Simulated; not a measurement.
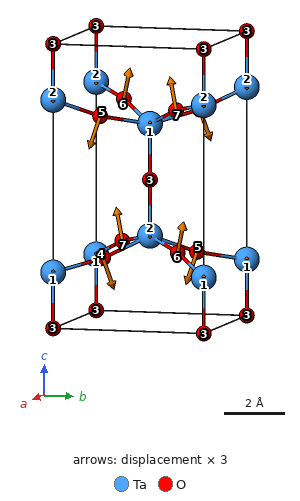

A relaxation of solid Ta2O5 (set up in I-42m). The starting structure is drawn; orange arrows show the displacements (the part carried along by the change of the cell is left out), magnified 3 times.

Style: ball-and-stick. Shown: the conventional cell (2 times the calculation's cell), slightly off an axis. Lengths and directions refer to the drawn axes.

Case: mode 1 (-178.3 1/cm) frozen in at 0.15 Å; cell and atoms relaxed.

All numbers below come from DFT PBEsol, scalar-relativistic, plane waves, PAW. Set-up: plane-wave cutoff 420 eV; k-point mesh 8 × 8 × 8; occupations gaussian; smearing width 0.05 eV; no spin polarisation; cell and atoms relaxed; force threshold 0.008 eV/Å; at most 80 steps.

**Atoms of which element are displaced furthest, and by how much?**

Oxygen: up to 0.40 Å, against 0.04 Å for tantalum.

**What happened in the run?**

The largest moves relative to the cell, 0.40 Å, are those of O4, O5, O6 and O7. O4 goes along [−1 1 −2]. Largest moves by element: O 0.40 Å, Ta 0.04 Å. The volume changes by −8.2 %, with a = b 5.241 → 5.049 Å (−3.7 %), c 9.583 → 9.476 Å (−1.1 %). Some distances before and after: Ta1–O6 1.912 → 1.864 Å, Ta1–O4 1.944 → 1.983 Å, Ta1–O3 1.884 → 1.900 Å. Among the angles between lasting bonds that change: Ta1–O6–Ta2 171.1° → 147.2°, O6–Ta1–O7 140.2° → 116.8°, O4–Ta1–O5 157.9° → 177.7°. The space group stays I-42m (No. 121). After 10 accepted moves (12 points after the start) the energy has fallen by 0.410 eV per cell of the calculation. The largest force component goes from 0.31 to 0.0012 eV/Å. The pressure goes from −1.21 to −0.01 GPa. At 2 points the geometry stayed and the basis and grid were re-selected for the new cell (energy shift of 20.4 meV per cell of the calculation at most each time).

Time and hardware: the PBEsol cell relaxation behind this (7 atoms in its input) took 4.8 min (wall time) on 2 threads of Arm Neoverse N1, with a peak memory of 0.56 GiB. Command: `dft run input.yaml --threads 2 --pin off --max-ram 5120MiB --backend cpu --events-out ev --progress --plain --runs-dir out`. The host was shared, so the time is rough. The program was a development build.
